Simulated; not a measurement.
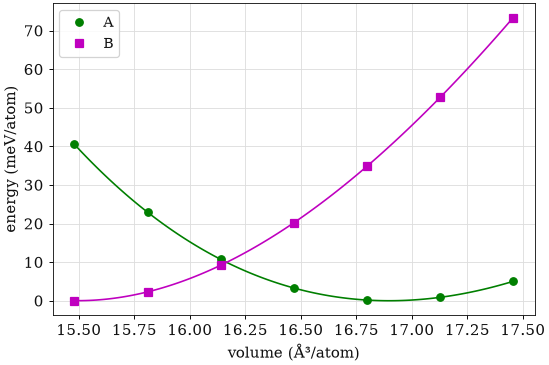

The figure compares two calculations of the energy against volume, each curve from its own zero. The first is for CdO, space group P6_3mc (No. 186).

The cell holds 4 atoms.

How it was computed, with an electronic-structure code: plane-wave DFT, no spin polarisation; energies at scaled volumes of the given cell, shape and fractions fixed, counted from the fit's minimum, third-order Birch-Murnaghan fit. Level: LDA.

```csv
setting,value
k mesh,8×8×5
occupations,Fermi–Dirac
smearing width,0.05 eV
potentials,built-in PAW
wave cutoff,420 eV
density cutoff,1680 eV
```

In the second, the level changes from LDA to PBE.

Which of A and B is the second calculation, and what did the change do?

A. The equilibrium volume rises from 15.49 to 16.90 Å³/atom (+9.1 %) and the bulk modulus falls from 119 to 93 GPa (−22 %). As usual, the local density approximation binds more tightly than this gradient-corrected functional.

For LDA, limits of the calculation: the fit and the printed pressures may not fully agree, or the minimum may lie near the end of the range; the atomic fractions, and in a volume scan the shape, are frozen while scaling, which makes layered, chain and framework solids too stiff.

For PBE, limits of the calculation: the atomic fractions, and in a volume scan the shape, are frozen while scaling, which makes layered, chain and framework solids too stiff.

V0 and the bulk modulus come from third-order Birch–Murnaghan fits.

Wall-clock times with 4 atoms in the input: PBE single point (7 runs), 2.3 to 3.5 s each; LDA single point (7 runs), 2.3 to 3.6 s each; PBE equation of state, 19 s; LDA equation of state, 20 s. They ran on 2 threads of Arm Neoverse V1. Each time covers all that its run computed. The hosts were shared with other jobs. The program was a development build.
